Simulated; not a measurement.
## TiW: 5 runs along one coordinate

System: TiW (Cmmm, 2 atoms in the cell).
Method: Kohn-Sham DFT of a periodic cell, HSE06, built-in PAW, no spin polarisation.

The 5 runs differ only in the geometry, by an even scaling of the cell at fixed fractional positions. The structure derives from a Materials Project entry.

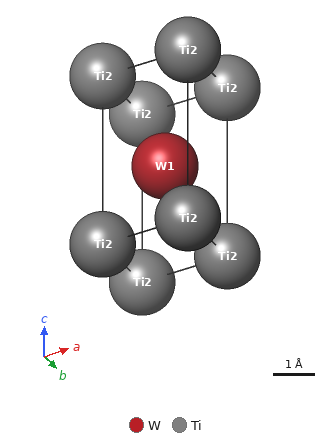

Figure 1. The structure of run 3 (spheres-only view of the cell of the calculation, seen at an oblique angle; atoms are numbered from 1 in the order of the input).

## Input of run 3
```yaml
crystal:
  lattice:
    - [1.6042799993, -2.2695661271, 0.0]
    - [1.6042799993, 2.2695661271, 0.0]
    - [0.0, 0.0, 4.4977078421]
  atoms:
    - { symbol: W, position: [0.5, 0.5, 0.5] }
    - { symbol: Ti, position: [0.0, 0.0, 0.0] }
hamiltonian:
  xc: hse06
  pseudopotentials: { kind: paw }
kpoints:
  mp_grid: { grid: [6, 6, 4] }
scf:
  occupations: { method: fermi_dirac, width: 0.05 }
output:
  forces: true
  stress: true
  eigenvalues: true
```

Lattice vectors (Å) and fractional positions of run 3:
```
   1.604280   -2.269566    0.000000
   1.604280    2.269566    0.000000
   0.000000    0.000000    4.497708
W   0.500000  0.500000  0.500000
Ti  0.000000  0.000000  0.000000
```

Run 4 differs from it as follows:
```diff
-    - [1.6042799993, -2.2695661271, 0.0]
-    - [1.6042799993, 2.2695661271, 0.0]
-    - [0.0, 0.0, 4.4977078421]
+    - [1.6146976937, -2.2843039824, 0.0]
+    - [1.6146976937, 2.2843039824, 0.0]
+    - [0.0, 0.0, 4.5269145555]
```

## Results, with one run withheld

```csv
run,volume per atom (Å³),"free energy per atom, from the lowest run given (meV)",pressure (GPa)
1,15.092,35.36,14.14
2,15.734,0.00,3.80
3,16.376,2.57,−4.81
4,16.697,?,?
5,17.018,36.39,−11.84
```

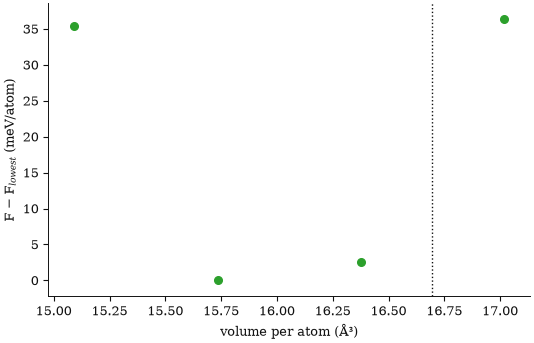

Figure 2. Free energy per atom of the runs given; the dotted line marks run 4.

Estimate the energy of run 4 from the others.

A quadratic polynomial in V^(−2/3) (the Birch–Murnaghan form), fitted to the 4 runs given, misses them by at most 0.04 meV per atom. With x = V^(−2/3) − 0.15731 Å⁻², it reads F = −3.0973 − 345.63 x + 9.826e+05 x² (meV per atom). At run 4 it gives 15.98 meV per atom, and the run itself gives 15.96. The slope of the fit gives a pressure −dF/dV of −8.49 GPa there, and the run prints −8.51 GPa. The fit has its minimum at 16.001 Å³ per atom, where V d²F/dV² gives 217 GPa. Cell shape and fractional positions are held, so this is the stiffness under even scaling; the relaxed bulk modulus wasn't computed.

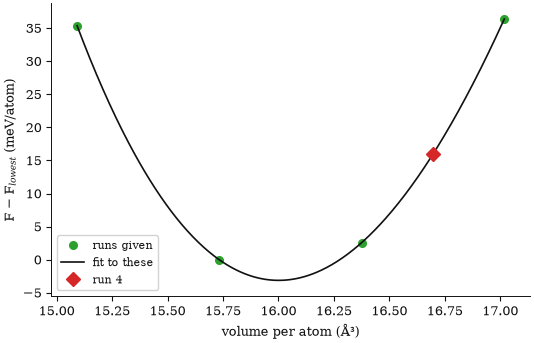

Figure 3. The fit and the withheld run.

## Output, shortened to warnings, some set-up lines, iterations and results (run 4)
```
Warning: output.stress: scf.convergence.dr2_threshold = 1e-7 eV (the SCF's general default) is looser than the 2e-10 eV advised for a printed stress (1e-10 eV for each atom of the cell: 2). What an SCF threshold leaves in a stress goes as its square root, and in the free energy as the threshold itself, and one threshold admits the most on a small cell: of the crystals measured, under no hybrid …
Warning: output.stress: scf.exx.energy_threshold = 1e-6 eV is looser than the 2e-8 eV advised for a stress under a hybrid functional (1e-8 eV for each atom of the cell: 2). Every SCF of the exchange loop can meet its threshold on dr2 while the loop round them stops early: no threshold on dr2 bounds what that leaves in the stress. Set scf.exx.energy_threshold to 2e-8 eV or tighter. The threshold …
Basis set: ecut = 420 eV, 649 PW (Γ), exchange–correlation on 40×40×64 points (8 copies of the dense FFT grid, shifted against one another)
Symmetry: 8 space group operations
k-points: 39 of 144
Initial density: superposition of atomic densities (neutral atoms: chi_scale 0, normalization atom), corrected by the library's trained network
[...]
SCF iter   1: F=—  HF=-12884.504517 eV  |F-HF|=—  |Δ(HF+E_count)|=         —  Δρ=8.11e-3  dr2=3.40e-2  ethr=1.77e-3  ⟨swp⟩=4.7  Hψ=2490  notcnv=0
SCF iter   2: F=—  HF=-12884.500667 eV  |F-HF|=—  |Δ(HF+E_count)|=   3.85e-3  Δρ=5.58e-3  dr2=2.47e-2  ethr=1.31e-4  ⟨swp⟩=2.3  Hψ=1296  notcnv=0
SCF iter   3: F=—  HF=-12884.497530 eV  |F-HF|=—  |Δ(HF+E_count)|=   3.14e-3  Δρ=1.42e-3  dr2=1.03e-3  ethr=3.80e-6  ⟨swp⟩=4.1  Hψ=2873  notcnv=0
SCF iter   4: F=—  HF=-12884.497230 eV  |F-HF|=—  |Δ(HF+E_count)|=   3.00e-4  Δρ=3.79e-4  dr2=9.64e-5  ethr=3.80e-6  ⟨swp⟩=3.1  Hψ=1367  notcnv=0
SCF iter   5: F=—  HF=-12884.497222 eV  |F-HF|=—  |Δ(HF+E_count)|=   8.48e-6  Δρ=9.39e-5  dr2=3.14e-6  ethr=3.71e-7  ⟨swp⟩=3.8  Hψ=1339  notcnv=0
[... 16 lines ...]
SCF iter   3: F=—  HF=-12884.585601 eV  |F-HF|=—  |Δ(HF+E_count)|=   1.10e-6  Δρ=6.41e-5  dr2=3.31e-6  ethr=2.16e-8  ⟨swp⟩=4.3  Hψ=1501  notcnv=0
SCF iter   4: F=—  HF=-12884.585601 eV  |F-HF|=—  |Δ(HF+E_count)|=   2.77e-7  Δρ=3.31e-5  dr2=5.44e-7  ethr=1.22e-8  ⟨swp⟩=3.6  Hψ=1305  notcnv=0  defer=9
SCF iter   5: F=—  HF=-12884.585601 eV  |F-HF|=—  |Δ(HF+E_count)|=   5.70e-9  Δρ=2.08e-5  dr2=2.18e-7  ethr=2.00e-9  ⟨swp⟩=4.6  Hψ=1651  notcnv=0  defer=2
SCF iter   6: F=-12884.585601 eV  HF=-12884.585601 eV  |F-HF|=4.89e-9  |Δ(HF+E_count)|=   3.69e-8  Δρ=3.91e-6  dr2=5.56e-9  ethr=8.24e-10  ⟨swp⟩=4.3  Hψ=1399  notcnv=0  …
SCF 3 converged in 6 iterations: F = -12884.585601 eV  dr2 = 5.56e-9
  Residual-converged pass: ⟨swp⟩=3.8  Hψ=1566  notcnv=0  max |occ|·‖R‖ = 2.4e-6 eV (tolerance 2.4e-6 eV)  dr2=4.51e-9  dr2_onsite=4.69e-10  max |Δocc| = 4.9e-10
hybrid outer 2: dexx = +7.672e-6 eV, tail = 5.88e-8 eV, Δε = 7.68e-3 eV (about 1.98e-4 eV left of the loop's levels)
hybrid SCF converged: 2 outer / 15 inner (+8 warm-up), last move |dexx| = 7.67e-6 eV, tail = 5.88e-8 eV
Stability not checked: this state was not tested for a lower state beside it, because the functional holds exact exchange (a hybrid, or Hartree-Fock), whose exchange loop this test does not read (fock_operator; see scf.lower_state_search)
Free energy (F): -12884.585601 eV
Frozen-core exchange: fock
Harris-Foulkes:  -12884.585601 eV  (|F-HF|=4.89e-9)
Internal energy: -12884.566702 eV  (E = F + TS)
E sigma→0 (E₀):  -12884.576151 eV
Entropy (-TS):   -0.018899 eV (-9.449 meV/atom)
Fermi energy:    17.030803 eV
--- Per-component energies (eV) ---
  E_band       = -314.420032
  E_kinetic    = 718.211946
  E_local      = -1421.382167  (includes V_loc(G=0)·N_el)
  E_nonlocal   = 6.201229
  E_hartree    = 543.966663
  E_xc         = -290.521191
  E_vxc        = -286.313687  (∫ρ·V_xc dr)
  E_exx        = -79.362725  (= α·E_x^exact, valence–valence)
  E_paw        = -9601.744117  (= ΣΔE_a)
  E_vpaw       = -260.346272  (= ΣTr[D̂ρ^β])
  E_aug_tail   = 0.000060  (compensation charges beyond the density's cutoff)
  E_ewald      = -2756.841628
  E_core_change = -3.094776  (= ΣΔE_core)
  E_smearing   = -0.018899  (= −TS)
  E_closure    = 0.000002  (closes the sum)
  Σ components = -12884.585601   (vs F -12884.585601, Δ=1.82e-12)
--- Forces (eV/Å), atoms counted from 1 ---
  atom   1  W     -0.00000000    -0.00000000     0.00000000
  atom   2  Ti    -0.00000000     0.00000000     0.00000000
  max |Σ_I F_I| component: 6.31e-30 eV/Å
--- Stress (GPa, compression-positive) ---
       -8.088686       0.000000       0.000000
        0.000000      -9.201634      -0.000000
        0.000000      -0.000000      -8.232537
  P = ⅓ Tr σ = -8.5076 GPa (-85.076 kbar)
```

Warnings of the run: the exchange loop's threshold is looser than advised for the stress; the SCF threshold is looser than advised for the printed stress. Spin–orbit coupling is left out, which matters for W.

Timing: 5 timed runs behind this (HSE06 single point; inputs of 2 atoms) needed 20 to 47 s of wall time each (median 31 s), on one NVIDIA H100 GPU, with 2 threads of AMD EPYC 7R13 (Zen 3). The hosts were shared, and the program was a development build.
